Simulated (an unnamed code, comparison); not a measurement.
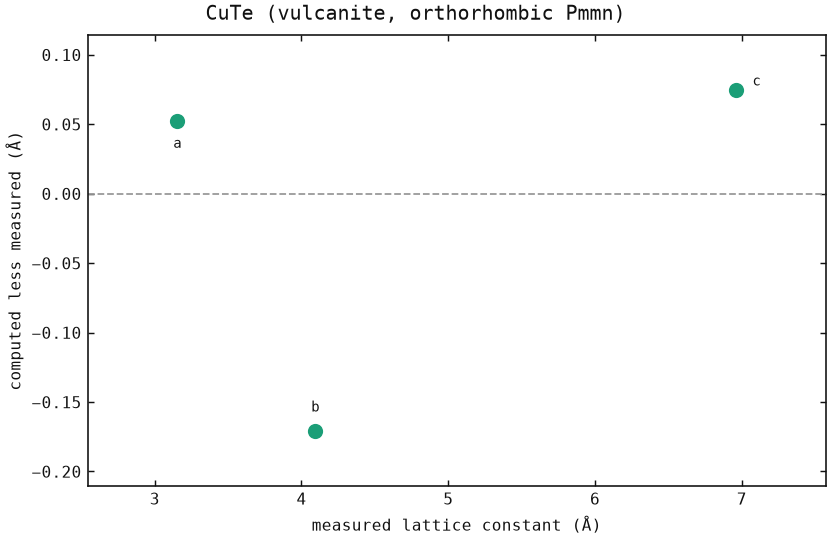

The plot gives the computed comparison of calculated and measured values of the lattice constant for CuTe (vulcanite, orthorhombic Pmmn), space group Pmmn (No. 59). The deviations are plotted against the measured values.

Calculation (unnamed code): density functional and related methods for the ideal system with static nuclei, beside a published experiment.

```
    setting    value
     method   PBEsol
wave cutoff   420 eV
     k mesh  14x10x6
```

The measurement: bulk crystal.

### How well does the calculation follow the measurement?

The mean deviation, computed less measured, is −0.015 Å and the mean absolute deviation 0.099 Å.

### Which value is missed most?

The largest miss is that of b: 3.922 computed against 4.093 Å measured.

Caveats: measured value quoted from an earlier experiment; about the measurement of a: experimental structure quoted as calculation input; source and measurement temperature not stated; same cell edge of the undistorted Pmmn phase in the same setting; measured at unstated temperature, computed with static nuclei; about the measurement of b: experimental structure quoted as calculation input; source and measurement temperature not stated; same cell edge of the undistorted Pmmn phase in the same setting; measured at unstated temperature, computed with static nuclei; about the measurement of c: experimental structure quoted as calculation input; source and measurement temperature not stated; same cell edge, along the layer stacking, of the undistorted Pmmn phase; measured at unstated temperature, computed with static nuclei.

Notes kept with the whole set of runs made for this paper; some concern runs or levels that aren't shown here:
- The LDA cell is sensitive to the k mesh: a moves from 3.315 to 3.165 Å between the 6×6×4 mesh of the earlier, looser relaxation and the final 12×12×6 mesh; a still denser mesh was not tried.
- Warning in the output of r2SCAN+D3(BJ) probe on 6×4×4, r2SCAN+D3(BJ) relax on 14×10×6, r2SCAN+D3(BJ) tightm on 14×10×6: Warning: the engine holds no damping parameters fitted to this dispersion correction and functional, so the run takes those fitted to r2scan beside the three-body term, which d3bj leaves out (hamiltonian.dispersion, under Limitations)
- Cells, moduli and phonons were computed without spin-orbit coupling.
- The runs used are flagged as follows: the dispersion damping is borrowed from a related functional (r2SCAN+D3(BJ) probe on 6×4×4, r2SCAN+D3(BJ) relax on 14×10×6, r2SCAN+D3(BJ) tightm on 14×10×6).
- The levels differ in their occupations: smearing of 0.1 eV for LDA, PBEsol; smearing of 0.15 eV for r2SCAN+D3(BJ).
- Plain PBE (with or without D3, U or spin-orbit coupling) is not among the levels shown.

Wall time of the runs with 4 atoms in the input, where recorded: PBEsol single point, 5.4 s on 2 threads; r2SCAN+D3(BJ) single point, 5.6 s on 4 threads; LDA single point, 7.6 s on 2 threads; LDA cell relaxation (2 runs), 62 s to 4.4 min each on 2 threads; r2SCAN+D3(BJ) cell relaxation (2 runs), 3.1 to 3.6 min each on 4 threads; PBEsol cell relaxation, 3.7 min on 2 threads. They ran on AMD EPYC (Zen 3) or Intel Xeon Platinum 8175M (Skylake/Cascade Lake). Launch command of the longest: `dft run input.yaml --threads 2 --pin off --max-ram 5120MiB --backend cpu --events-out ev --progress --plain --runs-dir out`. The times give a sense of scale, and aren't a controlled comparison. The hosts were shared, and the unnamed code was a development build.
